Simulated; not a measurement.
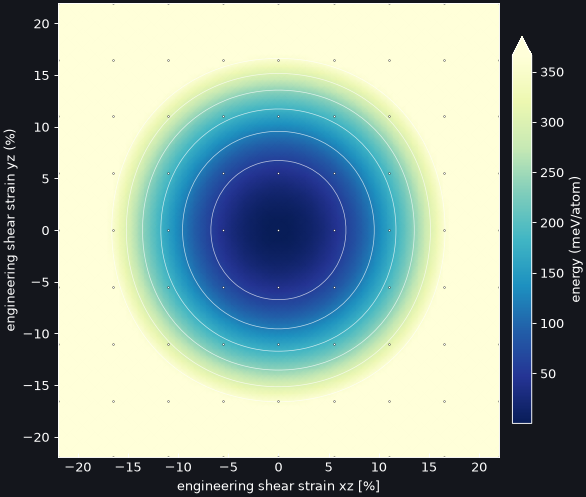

Ir (Fm-3m, No. 225; 1 atom in the cell). The energy is mapped over two homogeneous strains (x, y and z along the cube axes). First axis: engineering shear strain xz. Second axis: engineering shear strain yz. Nothing is relaxed (symmetry fixes all fractional coordinates). Grid: 9 × 9 points; 15 points were computed and 66 follow by symmetry. Points are written as (first, second). Energies are in meV/atom, from the lowest grid point. Theory: DFT LDA, scalar-relativistic, plane waves, PAW. Settings: cutoff 420 eV, k-mesh 20×20×20, gaussian smearing 0.15 eV, no spin polarisation.

The picture shows a smooth colour map with a few white contour lines, dots at the grid points, one colour for all values above the top of the scale. Between grid points the surface is interpolated.

### Where is the minimum, and how stiff is the crystal against these two strains (in GPa)?

The interpolated minimum is at 0.0 % and 0.0 %. Divided by the cell volume of 13.8 Å³, the second derivatives of the energy there are about 310 GPa along the first strain and 310 GPa along the second, with a cross term of about 0 GPa (clamped ions). Round the minimum the contours are nearly round: the two directions are equally stiff and uncoupled.

PAW datasets: the set soft_1.

A run of the calculation behind this took 3.2 min on one thread of Intel Xeon 6975P-C (Granite Rapids). Launch command: `dft run input.yaml --threads 1 --pin off --max-ram 2048MiB --backend cpu --events-out ev --progress --plain --runs-dir out`. The host was shared, so the time is rough. The program was a development build.
